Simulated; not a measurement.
# Fe$_{2}$As: geometry relaxation (part 1 of 3)

The run: geometry relaxation of Fe$_{2}$As (P4/nmm, 6 atoms in the cell). Method and program: DFT PBE, spin-orbit coupling, plane waves, PAW.

The structure derives from an entry of the Crystallography Open Database. The run did not end well. It belongs to a series of runs on one base structure; here: volume × 0.980. Figures and captions count atoms from 1; the log counts them from 0 in places.

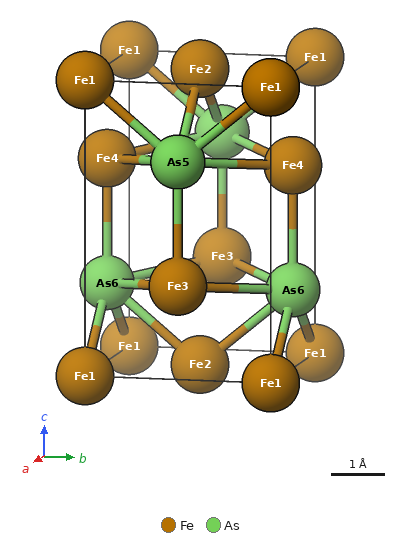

**Figure 1.** The structure as given in the input (ball-and-stick view of the cell of the calculation, seen slightly off an axis; atoms are numbered from 1 in the order of the input). An atom can appear more than once, as a periodic image.

The input
```yaml
crystal:
  lattice:
    - [3.6487673233, 0.0, 0.0]
    - [0.0, 3.6487673233, 0.0]
    - [0.0, 0.0, 5.7282123728]
  atoms:
    - { symbol: Fe, position: [0.0, 0.0, 0.0], spin: 0.86, spin_axis: [0.0, 0.0, 1.0] }
    - { symbol: Fe, position: [0.5, 0.5, 0.0], spin: 0.86, spin_axis: [0.0, 0.0, 1.0] }
    - { symbol: Fe, position: [0.0, 0.5, 0.3147872772], spin: 2.62, spin_axis: [0.0, 0.0, 1.0] }
    - { symbol: Fe, position: [0.5, 0.0, 0.6852127228], spin: 2.62, spin_axis: [0.0, 0.0, 1.0] }
    - { symbol: As, position: [0.0, 0.5, 0.7352547514] }
    - { symbol: As, position: [0.5, 0.0, 0.2647452486] }
basis:
  ecutwfc: 420
  ecutrho_ratio: 4
kpoints:
  mp_grid: { grid: [8, 8, 6] }
hamiltonian:
  xc: pbe
scf:
  occupations: { method: gaussian, width: 0.05 }
output:
  forces: true
  stress: true
  eigenvalues: true
  populations: true
magnetization:
  noncollinear: true
  spin_orbit: true
relax:
  f_tol: 0.01
  max_steps: 40
  cell: { stress_tol: 0.1, fix: [volume] }
```

Hardware: 4 threads of Arm Neoverse V2, 24 GiB of memory available, shared host.

Launched with:
```bash
dft run input.yaml --threads 4 --pin off --max-ram 7168MiB --backend cpu --events-out ev --progress --plain --runs-dir out
```

The program's output
```
Engine: dft, aarch64-unknown-linux-gnu
Pseudopotentials: kind: paw_fr
Pseudopotential: Fe, paw_fr, valence charge 16, recommended cutoff 420 eV (normal), Fe.paw#standard-fr
Pseudopotential: As, paw_fr, valence charge 15, recommended cutoff 420 eV (normal), As.paw#standard-fr
Functional definition: PBE
  parameter kappa = 0.804
  parameter beta = 0.06672455060314922
  exchange = pbe_x(kappa = kappa, mu = beta*pi^2/3)
  correlation = pbe_c(beta = beta)
Crystal: 6 atoms, lattice volume = 76.263 Å³
Basis set: ecut = 420 eV, 1491 PW (Γ), exchange–correlation on 50×50×80 points (8 copies of the dense FFT grid, shifted against one another)
Bands: 114, of which v1, the nominal top of the filled ones, is band 94 counted from 1 (93 counted from 0)
Symmetry: 8 space group operations + 8 with time reversal
Magnetic group: BNS 129.417 (UNI 1077), of the structure as read, at distance tolerance 4.2e-5 Å
k-points: 60 of 384 (time reversal used)
Projection manifold: j_resolved (fully-relativistic pseudo-atomic orbitals)
Non-local potential: Fe, projectors of the file, l = 0: 3, l = 1: 4, l = 2: 6, l = 3: 2
Non-local potential: As, projectors of the file, l = 0: 2, l = 1: 4, l = 2: 6, l = 3: 2
PAW form: soft (Blöchl's): semilocal exchange-correlation on the pseudo side does not see the compensation charge
PAW one-centre angular grid: Fe, 590 points (default); XC on 64 Gauss nodes
PAW one-centre angular grid: As, 590 points (default); XC on 64 Gauss nodes
Initial density: superposition of atomic densities (chi_scale 0.1, normalization cell)
Starting moments: Σ|m| = 6.96 μB on 4 of 6 sites
Initial wavefunctions: pseudopotential atomic-orbital guess
Functional: x = pbe(κ = 0.804, μ = 0.2195149727645171), c = pbe(β = 0.06672455060314922)
SCF iter   1: F=—  HF=-27637.916967 eV  |F-HF|=—  |Δ(HF+E_count)|=         —  Δρ=1.52e-1  dr2=3.69e1  dr2_m=6.46e-1  ethr=3.10e-3  |M|=6.49e0 ∫|m|=6.89e0 μB  |m|>n=0.0e0 m-floor=0.0e0 τ_xc=0.0e0 mc-row=0.0e0  β_m=0.30  ⟨swp⟩=6.2  Hψ=30783  notcnv=0  defer=66
preconditioner: auto → Kerker (q_TF=auto, 2.825 Å⁻¹)  [metal: Δε(μ)=0.003 eV  Ē_g=6.264 eV  σ=0.050 eV  W_gap=0.03  n_scr=36 (ndim 8)  ℏωp=27.6 eV  f_vac=0.000  D(μ)=2.75/eV (n_scr^D=20)]
spin=Noncollinear: Kerker preconditioning applied to the charge; magnetization (m_x, m_y, m_z) channels mix plain (no charge-response kernel on spin).
SCF iter   2: F=—  HF=-27639.419116 eV  |F-HF|=—  |Δ(HF+E_count)|=    1.50e0  Δρ=3.36e-1  dr2=8.81e1  dr2_m=3.50e0  ethr=3.10e-3  |M|=4.43e0 ∫|m|=4.63e0 μB  |m|>n=0.0e0 m-floor=0.0e0 τ_xc=1.3e-3 mc-row=0.0e0  β_m=0.30  ⟨swp⟩=3.0  Hψ=13581  notcnv=0  defer=689
SCF iter   3: F=—  HF=-27636.510511 eV  |F-HF|=—  |Δ(HF+E_count)|=    2.91e0  Δρ=8.00e-2  dr2=1.21e1  dr2_m=6.13e-1  ethr=3.10e-3  |M|=6.31e0 ∫|m|=6.68e0 μB  |m|>n=0.0e0 m-floor=0.0e0 τ_xc=1.4e-3 mc-row=0.0e0  β_m=0.30  ⟨swp⟩=3.3  Hψ=13684  notcnv=0  defer=632
SCF iter   4: F=—  HF=-27635.829529 eV  |F-HF|=—  |Δ(HF+E_count)|=   6.81e-1  Δρ=3.16e-2  dr2=2.38e0  dr2_m=1.75e-1  ethr=3.10e-3  |M|=6.28e0 ∫|m|=6.65e0 μB  |m|>n=0.0e0 m-floor=0.0e0 τ_xc=2.4e-3 mc-row=0.0e0  β_m=1.00  ⟨swp⟩=2.2  Hψ=8811  notcnv=0  defer=643
SCF iter   5: F=—  HF=-27635.571184 eV  |F-HF|=—  |Δ(HF+E_count)|=   2.58e-1  Δρ=2.52e-2  dr2=5.30e-1  dr2_m=7.69e-2  ethr=2.53e-3  |M|=6.32e0 ∫|m|=6.75e0 μB  |m|>n=0.0e0 m-floor=0.0e0 τ_xc=3.5e-3 mc-row=0.0e0  β_m=0.30  ⟨swp⟩=2.2  Hψ=8806  notcnv=0  defer=644
SCF iter   6: F=—  HF=-27635.576519 eV  |F-HF|=—  |Δ(HF+E_count)|=   5.34e-3  Δρ=1.19e-2  dr2=1.61e-1  dr2_m=8.88e-3  ethr=5.64e-4  |M|=6.36e0 ∫|m|=6.83e0 μB  |m|>n=0.0e0 m-floor=0.0e0 τ_xc=3.8e-3 mc-row=0.0e0  β_m=1.00  ⟨swp⟩=2.2  Hψ=8015  notcnv=0  defer=643
SCF iter   7: F=—  HF=-27635.578926 eV  |F-HF|=—  |Δ(HF+E_count)|=   2.41e-3  Δρ=6.08e-3  dr2=3.31e-2  dr2_m=1.98e-3  ethr=1.71e-4  |M|=6.38e0 ∫|m|=6.87e0 μB  |m|>n=0.0e0 m-floor=0.0e0 τ_xc=4.4e-3 mc-row=0.0e0  β_m=0.30  ⟨swp⟩=2.1  Hψ=6859  notcnv=0  defer=643
SCF iter   8: F=—  HF=-27635.591285 eV  |F-HF|=—  |Δ(HF+E_count)|=   1.24e-2  Δρ=4.12e-3  dr2=1.35e-2  dr2_m=2.33e-3  ethr=3.52e-5  |M|=6.39e0 ∫|m|=6.89e0 μB  |m|>n=0.0e0 m-floor=0.0e0 τ_xc=4.7e-3 mc-row=0.0e0  β_m=0.30  ⟨swp⟩=2.0  Hψ=6892  notcnv=0  defer=643
SCF iter   9: F=—  HF=-27635.597950 eV  |F-HF|=—  |Δ(HF+E_count)|=   6.67e-3  Δρ=4.02e-3  dr2=3.62e-4  dr2_m=2.82e-3  ethr=1.44e-5  |M|=6.40e0 ∫|m|=6.90e0 μB  |m|>n=0.0e0 m-floor=0.0e0 τ_xc=5.0e-3 mc-row=0.0e0  β_m=0.30  ⟨swp⟩=2.0  Hψ=7319  notcnv=0  defer=641
SCF iter  10: F=—  HF=-27635.601716 eV  |F-HF|=—  |Δ(HF+E_count)|=   3.77e-3  Δρ=3.71e-3  dr2=2.12e-4  dr2_m=2.41e-3  ethr=3.85e-7  |M|=6.41e0 ∫|m|=6.91e0 μB  |m|>n=0.0e0 m-floor=0.0e0 τ_xc=5.2e-3 mc-row=0.0e0  β_m=0.30  ⟨swp⟩=2.0  Hψ=11898  notcnv=0  defer=641
SCF iter  11: F=—  HF=-27635.603942 eV  |F-HF|=—  |Δ(HF+E_count)|=   2.23e-3  Δρ=3.38e-3  dr2=6.31e-4  dr2_m=1.99e-3  ethr=2.25e-7  |M|=6.41e0 ∫|m|=6.92e0 μB  |m|>n=0.0e0 m-floor=0.0e0 τ_xc=5.3e-3 mc-row=0.0e0  β_m=0.30  ⟨swp⟩=2.0  Hψ=11903  notcnv=0  defer=641
SCF iter  12: F=—  HF=-27635.605172 eV  |F-HF|=—  |Δ(HF+E_count)|=   1.23e-3  Δρ=2.92e-3  dr2=5.75e-4  dr2_m=1.49e-3  ethr=2.25e-7  |M|=6.41e0 ∫|m|=6.93e0 μB  |m|>n=0.0e0 m-floor=0.0e0 τ_xc=5.5e-3 mc-row=0.0e0  β_m=0.30  ⟨swp⟩=2.0  Hψ=11523  notcnv=0  defer=641
Mixer restart at iter 12: flushing history
spin-set hold released at iteration 12 (site moments contracting): the magnetisation degrees of freedom join the quasi-Newton model from the next iteration; the mixer history was flushed
SCF iter  13: F=—  HF=-27635.605905 eV  |F-HF|=—  |Δ(HF+E_count)|=   7.33e-4  Δρ=2.02e-3  dr2=1.57e-3  dr2_m=7.12e-4  ethr=2.25e-7  |M|=6.42e0 ∫|m|=6.94e0 μB  |m|>n=0.0e0 m-floor=0.0e0 τ_xc=5.6e-3 mc-row=0.0e0  β_m=0.48  ⟨swp⟩=2.0  Hψ=11879  notcnv=0  defer=641
SCF iter  14: F=—  HF=-27635.607237 eV  |F-HF|=—  |Δ(HF+E_count)|=   1.33e-3  Δρ=5.44e-3  dr2=2.82e-2  dr2_m=2.87e-3  ethr=2.25e-7  |M|=6.42e0 ∫|m|=6.94e0 μB  |m|>n=0.0e0 m-floor=0.0e0 τ_xc=5.8e-3 mc-row=0.0e0  β_m=0.06  ⟨swp⟩=2.1  Hψ=12321  notcnv=0  defer=641  recentre
SCF iter  15: F=—  HF=-27635.606189 eV  |F-HF|=—  |Δ(HF+E_count)|=   1.05e-3  Δρ=2.00e-3  dr2=1.63e-5  dr2_m=6.97e-4  ethr=2.25e-7  |M|=6.42e0 ∫|m|=6.94e0 μB  |m|>n=0.0e0 m-floor=0.0e0 τ_xc=5.7e-3 mc-row=0.0e0  β_m=0.24  ⟨swp⟩=2.0  Hψ=12073  notcnv=0  defer=642
SCF iter  16: F=—  HF=-27635.606880 eV  |F-HF|=—  |Δ(HF+E_count)|=   6.91e-4  Δρ=8.47e-4  dr2=1.42e-5  dr2_m=1.25e-4  ethr=1.73e-8  |M|=6.43e0 ∫|m|=6.97e0 μB  |m|>n=0.0e0 m-floor=0.0e0 τ_xc=6.1e-3 mc-row=0.0e0  β_m=0.69  ⟨swp⟩=2.5  Hψ=12760  notcnv=0  defer=641
SCF iter  17: F=—  HF=-27635.606971 eV  |F-HF|=—  |Δ(HF+E_count)|=   9.13e-5  Δρ=5.34e-4  dr2=2.93e-4  dr2_m=3.39e-5  ethr=1.51e-8  |M|=6.44e0 ∫|m|=6.98e0 μB  |m|>n=0.0e0 m-floor=0.0e0 τ_xc=6.3e-3 mc-row=0.0e0  β_m=0.84  ⟨swp⟩=2.1  Hψ=12026  notcnv=0  defer=641
SCF iter  18: F=—  HF=-27635.606970 eV  |F-HF|=—  |Δ(HF+E_count)|=   9.61e-7  Δρ=3.76e-4  dr2=1.32e-4  dr2_m=1.18e-5  ethr=1.51e-8  |M|=6.44e0 ∫|m|=6.98e0 μB  |m|>n=0.0e0 m-floor=0.0e0 τ_xc=6.3e-3 mc-row=0.0e0  β_m=0.77  ⟨swp⟩=2.0  Hψ=8424  notcnv=0  defer=641
SCF iter  19: F=—  HF=-27635.606966 eV  |F-HF|=—  |Δ(HF+E_count)|=   4.61e-6  Δρ=1.40e-4  dr2=1.87e-5  dr2_m=1.33e-6  ethr=1.51e-8  |M|=6.44e0 ∫|m|=6.98e0 μB  |m|>n=0.0e0 m-floor=0.0e0 τ_xc=6.3e-3 mc-row=0.0e0  β_m=0.75  ⟨swp⟩=2.0  Hψ=11404  notcnv=0  defer=641
SCF iter  20: F=—  HF=-27635.606981 eV  |F-HF|=—  |Δ(HF+E_count)|=   1.57e-5  Δρ=1.12e-5  dr2=5.51e-8  dr2_m=1.01e-8  ethr=1.51e-8  |M|=6.44e0 ∫|m|=6.98e0 μB  |m|>n=0.0e0 m-floor=0.0e0 τ_xc=6.3e-3 mc-row=0.0e0  β_m=0.87  ⟨swp⟩=2.0  Hψ=7252  notcnv=0  defer=641
iter 21 did not close the SCF: its close was put off until two iterations running show no level that it waits for move by more than its bar (scf_convergence_deferred on its scf_iter line)
SCF iter  21: F=-27635.606981 eV  HF=-27635.606981 eV  |F-HF|=1.70e-8  |Δ(HF+E_count)|=   3.05e-8  Δρ=5.02e-6  dr2=1.62e-8  dr2_m=1.11e-9  ethr=5.86e-11  |M|=6.44e0 ∫|m|=6.98e0 μB  |m|>n=0.0e0 m-floor=0.0e0 τ_xc=6.3e-3 mc-row=0.0e0  β_m=0.87  ⟨swp⟩=8.4  Hψ=31197  notcnv=0
iter 22 did not close the SCF: its close was put off until two iterations running show no level that it waits for move by more than its bar (scf_convergence_deferred on its scf_iter line)
SCF iter  22: F=-27635.606981 eV  HF=-27635.606981 eV  |F-HF|=5.40e-8  |Δ(HF+E_count)|=   2.95e-9  Δρ=7.51e-6  dr2=5.56e-8  dr2_m=3.80e-9  ethr=1.72e-11  |M|=6.44e0 ∫|m|=6.98e0 μB  |m|>n=0.0e0 m-floor=0.0e0 τ_xc=6.3e-3 mc-row=0.0e0  β_m=0.73  ⟨swp⟩=2.1  Hψ=20277  notcnv=0  recentre
SCF iter  23: F=-27635.606981 eV  HF=-27635.606981 eV  |F-HF|=1.42e-8  |Δ(HF+E_count)|=   1.75e-9  Δρ=4.03e-6  dr2=1.53e-8  dr2_m=7.60e-10  ethr=1.72e-11  |M|=6.44e0 ∫|m|=6.98e0 μB  |m|>n=0.0e0 m-floor=0.0e0 τ_xc=6.3e-3 mc-row=0.0e0  ⟨swp⟩=1.8  Hψ=18003  notcnv=0
SCF 1 converged in 23 iterations: F = -27635.606981 eV  dr2 = 1.53e-8
  greatest PAW one-centre occupation: 1.001 electrons in one spin orbital (limit 2), on the Fe atom at site 3 (counted from 0), in its partial waves of l = 1
relax step   1: F+E_penalty+E_count = -27635.60698134 eV  Δ(F+E_penalty+E_count) = +0.000e0 eV  max|allowed force component| = 1.428e-1 eV/Å  Δτ_max = 0.0000 Å  P = +3.615 GPa  Ω = 76.263 Å³  fix = [volume]  reactions: volume +3.615 GPa  (23 SCF iters, dr2 threshold 1.00e-7 eV, accepted)
Projection manifold: j_resolved (fully-relativistic pseudo-atomic orbitals)
Initial density: handed on by an earlier stage of this run
Starting moments: Σ|m| = 6.96 μB on 4 of 6 sites; this step starts from the density that it was given
Initial wavefunctions: those handed on with the density
iter 1 solved again at ethr=1.47e-5 eV; its pass at ethr=3.10e-3 eV (dr2=1.38e-2 eV) is discarded
SCF iter   1: F=—  HF=-27635.609282 eV  |F-HF|=—  |Δ(HF+E_count)|=         —  Δρ=3.29e-3  dr2=1.37e-2  dr2_m=1.49e-3  ethr=1.47e-5  |M|=6.43e0 ∫|m|=6.97e0 μB  |m|>n=0.0e0 m-floor=0.0e0 τ_xc=6.3e-3 mc-row=0.0e0  β_m=0.30  ⟨swp⟩=1.9  Hψ=20933  notcnv=0
preconditioner: auto → Kerker (q_TF=auto, 2.825 Å⁻¹)  [metal: Δε(μ)=0.004 eV  Ē_g=6.147 eV  σ=0.050 eV  W_gap=0.05  n_scr=36 (ndim 8)  ℏωp=27.6 eV  f_vac=0.000  D(μ)=5.59/eV (n_scr^D=58)]
spin=Noncollinear: Kerker preconditioning applied to the charge; magnetization (m_x, m_y, m_z) channels mix plain (no charge-response kernel on spin).
SCF iter   2: F=—  HF=-27635.610810 eV  |F-HF|=—  |Δ(HF+E_count)|=   1.53e-3  Δρ=7.96e-3  dr2=5.34e-2  dr2_m=1.52e-3  ethr=1.46e-5  |M|=6.44e0 ∫|m|=6.99e0 μB  |m|>n=0.0e0 m-floor=0.0e0 τ_xc=6.3e-3 mc-row=0.0e0  β_m=0.17  ⟨swp⟩=2.0  Hψ=8787  notcnv=0  recentre
SCF iter   3: F=—  HF=-27635.609048 eV  |F-HF|=—  |Δ(HF+E_count)|=   1.76e-3  Δρ=1.75e-3  dr2=2.81e-3  dr2_m=5.37e-4  ethr=1.46e-5  |M|=6.43e0 ∫|m|=6.97e0 μB  |m|>n=0.0e0 m-floor=0.0e0 τ_xc=6.3e-3 mc-row=0.0e0  β_m=0.07  ⟨swp⟩=2.0  Hψ=8019  notcnv=0
SCF iter   4: F=—  HF=-27635.609017 eV  |F-HF|=—  |Δ(HF+E_count)|=   3.06e-5  Δρ=7.47e-4  dr2=2.51e-4  dr2_m=9.75e-5  ethr=2.99e-6  |M|=6.43e0 ∫|m|=6.98e0 μB  |m|>n=0.0e0 m-floor=0.0e0 τ_xc=6.3e-3 mc-row=0.0e0  β_m=0.14  ⟨swp⟩=1.0  Hψ=6840  notcnv=0
SCF iter   5: F=—  HF=-27635.609026 eV  |F-HF|=—  |Δ(HF+E_count)|=   9.46e-6  Δρ=3.71e-4  dr2=4.46e-5  dr2_m=2.41e-5  ethr=2.67e-7  |M|=6.43e0 ∫|m|=6.98e0 μB  |m|>n=0.0e0 m-floor=0.0e0 τ_xc=6.2e-3 mc-row=0.0e0  β_m=0.39  ⟨swp⟩=2.0  Hψ=9059  notcnv=0
SCF iter   6: F=—  HF=-27635.609031 eV  |F-HF|=—  |Δ(HF+E_count)|=   4.44e-6  Δρ=2.58e-4  dr2=5.74e-5  dr2_m=3.92e-6  ethr=4.75e-8  |M|=6.43e0 ∫|m|=6.98e0 μB  |m|>n=0.0e0 m-floor=0.0e0 τ_xc=6.2e-3 mc-row=0.0e0  β_m=0.62  ⟨swp⟩=2.0  Hψ=9240  notcnv=0
SCF iter   7: F=—  HF=-27635.609032 eV  |F-HF|=—  |Δ(HF+E_count)|=   1.50e-6  Δρ=7.06e-5  dr2=3.33e-6  dr2_m=6.07e-7  ethr=4.75e-8  |M|=6.43e0 ∫|m|=6.98e0 μB  |m|>n=0.0e0 m-floor=0.0e0 τ_xc=6.2e-3 mc-row=0.0e0  β_m=0.80  ⟨swp⟩=1.1  Hψ=6850  notcnv=0
SCF iter   8: F=—  HF=-27635.609033 eV  |F-HF|=—  |Δ(HF+E_count)|=   6.38e-7  Δρ=1.12e-4  dr2=1.02e-5  dr2_m=7.86e-7  ethr=3.55e-9  |M|=6.43e0 ∫|m|=6.98e0 μB  |m|>n=0.0e0 m-floor=0.0e0 τ_xc=6.2e-3 mc-row=0.0e0  β_m=0.80  ⟨swp⟩=2.0  Hψ=8812  notcnv=0
SCF iter   9: F=—  HF=-27635.609032 eV  |F-HF|=—  |Δ(HF+E_count)|=   4.34e-7  Δρ=5.19e-5  dr2=2.37e-6  dr2_m=1.33e-7  ethr=3.55e-9  |M|=6.43e0 ∫|m|=6.98e0 μB  |m|>n=0.0e0 m-floor=0.0e0 τ_xc=6.2e-3 mc-row=0.0e0  β_m=0.80  ⟨swp⟩=2.0  Hψ=8494  notcnv=0
SCF iter  10: F=-27635.609032 eV  HF=-27635.609032 eV  |F-HF|=3.20e-7  |Δ(HF+E_count)|=   6.80e-8  Δρ=1.90e-5  dr2=3.49e-7  dr2_m=1.45e-8  ethr=6.38e-10  |M|=6.44e0 ∫|m|=6.98e0 μB  |m|>n=0.0e0 m-floor=0.0e0 τ_xc=6.2e-3 mc-row=0.0e0  ⟨swp⟩=3.0  Hψ=21357  notcnv=0
SCF 2 converged in 10 iterations: F = -27635.609032 eV  dr2 = 3.49e-7
  greatest PAW one-centre occupation: 1.001 electrons in one spin orbital (limit 2), on the Fe atom at site 2 (counted from 0), in its partial waves of l = 1
relax step   2: F+E_penalty+E_count = -27635.60903209 eV  Δ(F+E_penalty+E_count) = -2.051e-3 eV  max|allowed force component| = 7.754e-2 eV/Å  Δτ_max = 0.0046 Å  P = +3.322 GPa  Ω = 76.263 Å³  fix = [volume]  reactions: volume +3.322 GPa  (10 SCF iters, dr2 threshold 6.00e-7 eV, accepted)
Basis set: ecut = 420 eV, 1483 PW (Γ), exchange–correlation on 50×50×80 points (8 copies of the dense FFT grid, shifted against one another)
Projection manifold: j_resolved (fully-relativistic pseudo-atomic orbitals)
iter 1 solved again at ethr=3.88e-5 eV; its pass at ethr=3.10e-3 eV (dr2=3.65e-2 eV) is discarded
```

Timing: the PBE fixed-volume relaxation with spin-orbit coupling behind this (6 atoms in its input) was stopped at its time limit after 5.3 min of wall time on 4 threads of Arm Neoverse V2. The machine was shared, and the program was a development build.
